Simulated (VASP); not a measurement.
# Two runs on NbRu

System: NbRu (P4/mmm, 2 atoms in the cell).
Method of run A: Kohn-Sham DFT of a periodic cell, LDA, spin-orbit coupling, VASP PAW LDA potentials, recommended, no spin polarisation (VASP 6.6.1).

The structure derives from an entry of the Crystallography Open Database. 

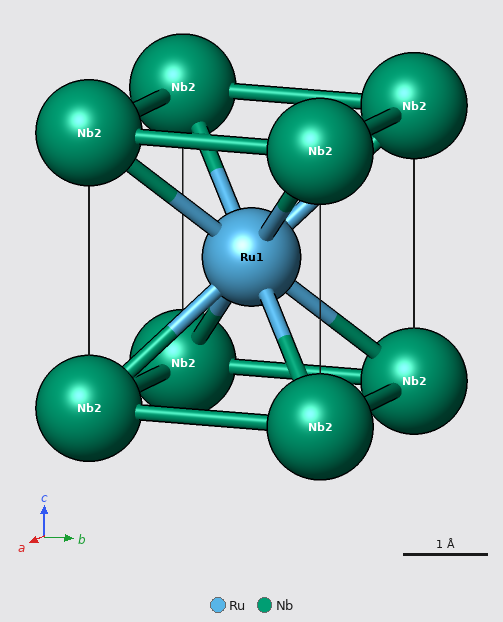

Figure 1. The input geometry (ball-and-stick view of the cell of the calculation, seen slightly off an axis; atoms are numbered from 1 in the order of the input). Near neighbours in the crystal (not all of them lie inside the picture): Ru has 8 Nb at 2.71 Å and 4 Ru at 3.00 Å; Nb has 4 Nb at 3.00 Å and 8 Ru at 2.71 Å.

## INCAR, run A
```
ALGO = Fast
EDIFF = 1E-7
EDIFFG = -0.01
ENCUT = 600
GGA_COMPAT = F
IBRION = 2
ISIF = 3
ISMEAR = -1
LASPH = T
LCHARG = F
LMAXMIX = 4
LORBIT = 11
LREAL = F
LSORBIT = T
LWAVE = F
MAGMOM = 0 0 0 0 0 0
NELM = 60
NSW = 40
PREC = Accurate
SIGMA = 0.05
```

## KPOINTS, run A
```
k-points
0
Gamma
  7 7 6
```

## POSCAR, run A
```
NbRu
1.0
    3.0000000000      0.0000000000      0.0000000000
    0.0000000000      3.0000000000      0.0000000000
    0.0000000000      0.0000000000      3.3800000000
Ru Nb
1 1
Direct
    0.5000000000      0.5000000000      0.5000000000
    0.0000000000      0.0000000000      0.0000000000
```

Launched with:
```bash
cat potpaw_LDA.64/Ru_pv/POTCAR potpaw_LDA.64/Nb_sv/POTCAR > POTCAR
mpirun -np 1 vasp_ncl > vasp.out
```

Hardware: 1 thread of AMD EPYC (Zen 5), 176 GiB of memory available, shared host.

## OSZICAR and lines of OUTCAR (run A)
```
N       E                     dE             d eps       ncg     rms          rms(c)
DAV:   1     0.390669496270E+03    0.39067E+03   -0.16866E+04  2720   0.192E+03
DAV:   2     0.347366992250E-01   -0.39063E+03   -0.38303E+03  3092   0.720E+02
DAV:   3    -0.221856961224E+02   -0.22220E+02   -0.21419E+02  4666   0.151E+02
DAV:   4    -0.236777460115E+02   -0.14920E+01   -0.14781E+01  4350   0.310E+01
DAV:   5    -0.237473360305E+02   -0.69590E-01   -0.69371E-01  4582   0.640E+00    0.132E+01
RMM:   6    -0.226373084550E+02    0.11100E+01   -0.19839E+00  3222   0.153E+01    0.456E+00
RMM:   7    -0.225128490382E+02    0.12446E+00   -0.15805E+00  3378   0.998E+00    0.140E+00
[...]
RMM:   8    -0.225400744889E+02   -0.61062E-05   -0.35889E-05  4601   0.442E-02    0.413E-03
RMM:   9    -0.225400776632E+02   -0.31743E-05   -0.27363E-05  4715   0.308E-02    0.266E-03
RMM:  10    -0.225400787011E+02   -0.10378E-05   -0.10763E-05  4483   0.231E-02    0.214E-03
RMM:  11    -0.225400795184E+02   -0.81740E-06   -0.80282E-06  4096   0.169E-02    0.201E-03
RMM:  12    -0.225400799357E+02   -0.41727E-06   -0.39920E-06  3907   0.152E-02    0.137E-03
RMM:  13    -0.225400802126E+02   -0.27686E-06   -0.31246E-06  3442   0.122E-02    0.963E-04
RMM:  14    -0.225400803769E+02   -0.16428E-06   -0.16325E-06  3255   0.963E-03    0.581E-04
RMM:  15    -0.225400805090E+02   -0.13211E-06   -0.12763E-06  3022   0.827E-03    0.543E-04
RMM:  16    -0.225400805869E+02   -0.77961E-07   -0.75910E-07  2767   0.701E-03
   6 F= -.22540081E+02 E0= -.22534408E+02  d E =-.108427E-03  mag=     0.0000    -0.0000     0.0000
[... from OUTCAR:]
  free energy    TOTEN  =       -22.54008059 eV
  energy without entropy =      -22.52873566  energy(sigma->0) =      -22.53440812
 E-fermi :  12.9401     XC(G=0): -13.6629     alpha+bet :-20.2462
  free  energy   TOTEN  =       -22.5400805869 eV
  energy  without entropy=      -22.5287356564  energy(sigma->0) =      -22.53440812
```

The input of run B differs as follows (lines with − go, lines with + come):
```diff
-GGA_COMPAT = F
-LMAXMIX = 4
-LORBIT = 11
-LSORBIT = T
-MAGMOM = 0 0 0 0 0 0
```

How does run B compare with run A?

Spin–orbit coupling is switched off. The total energies belong to different methods, so their difference says nothing on which is more stable or more accurate. The SCF takes 114 iterations over all geometry steps against 118. On the same kind of shared host run B took about 0.18 times as long.

## OSZICAR and lines of OUTCAR (run B)
```
N       E                     dE             d eps       ncg     rms          rms(c)
DAV:   1     0.339082819942E+03    0.33908E+03   -0.17426E+04  1360   0.189E+03
DAV:   2    -0.103074808275E+02   -0.34939E+03   -0.34606E+03  1757   0.654E+02
DAV:   3    -0.228699427703E+02   -0.12562E+02   -0.12245E+02  2081   0.117E+02
DAV:   4    -0.234956930036E+02   -0.62575E+00   -0.61489E+00  1913   0.204E+01
DAV:   5    -0.235181730172E+02   -0.22480E-01   -0.22412E-01  2198   0.362E+00    0.132E+01
RMM:   6    -0.224069578227E+02    0.11112E+01   -0.19857E+00  1604   0.152E+01    0.447E+00
RMM:   7    -0.222846170675E+02    0.12234E+00   -0.15597E+00  1669   0.988E+00    0.123E+00
[...]
RMM:  10    -0.223089127262E+02   -0.27869E-05   -0.28633E-05  1807   0.263E-02    0.790E-03
RMM:  11    -0.223089146287E+02   -0.19025E-05   -0.19100E-05  1627   0.193E-02    0.907E-03
RMM:  12    -0.223089156937E+02   -0.10651E-05   -0.10661E-05  1534   0.152E-02    0.983E-03
RMM:  13    -0.223089162593E+02   -0.56560E-06   -0.70087E-06  1458   0.130E-02    0.858E-03
RMM:  14    -0.223089165721E+02   -0.31274E-06   -0.42787E-06  1377   0.108E-02    0.833E-03
RMM:  15    -0.223089168246E+02   -0.25256E-06   -0.27306E-06  1266   0.864E-03    0.869E-03
RMM:  16    -0.223089169657E+02   -0.14103E-06   -0.17503E-06  1137   0.714E-03    0.872E-03
RMM:  17    -0.223089170411E+02   -0.75407E-07   -0.10990E-06  1105   0.616E-03    0.851E-03
RMM:  18    -0.223089170945E+02   -0.53476E-07   -0.70354E-07   992   0.539E-03
   6 F= -.22308917E+02 E0= -.22303265E+02  d E =-.144650E-03
[... from OUTCAR:]
  free energy    TOTEN  =       -22.30891709 eV
  energy without entropy =      -22.29761205  energy(sigma->0) =      -22.30326457
 E-fermi :  12.9420     XC(G=0): -13.6646     alpha+bet :-20.2518
  free  energy   TOTEN  =       -22.3089170945 eV
  energy  without entropy=      -22.2976120511  energy(sigma->0) =      -22.30326457
```

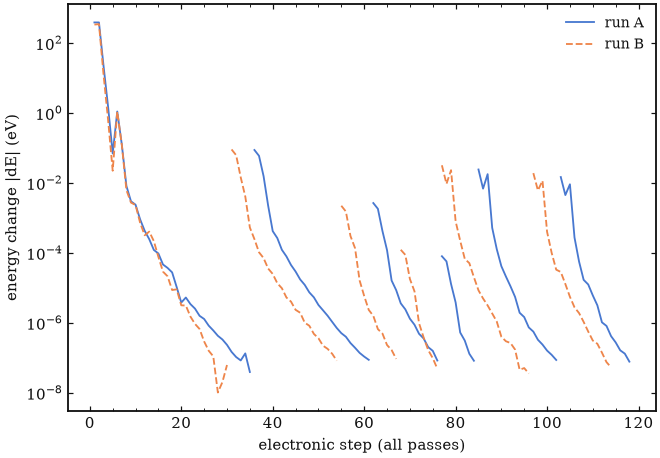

Figure 2. Convergence of the two runs: energy change |dE| against the electronic step. A break in a curve parts two SCF passes. Run A takes 118 steps in all, and run B takes 114.

## The two runs side by side

| quantity | run A | run B |
| --- | --- | --- |
| outcome | converged | converged |
| free energy per atom (eV) | −11.2700 | −11.1545 |
| energy per atom, smearing taken to zero (eV) | −11.2672 | −11.1516 |
| gap on the mesh (eV) | 0.00 | 0.00 |
| pressure (GPa) | 0.00 | −0.04 |
| largest force (eV/Å) | 0.000 | 0.000 |
| SCF iterations | 118 | 114 |
| irreducible k-points | 40 | 40 |
| net moment of the cell (μB) | 0.00 | – |

Wall times with 2 atoms in the input: LDA cell relaxation, 98 s; LDA cell relaxation with spin-orbit coupling, 8.9 min. They ran on one MPI rank of AMD EPYC 9R45 (Zen 5). Each time covers all that its run computed. The machines were shared with other jobs, which can slow a run.
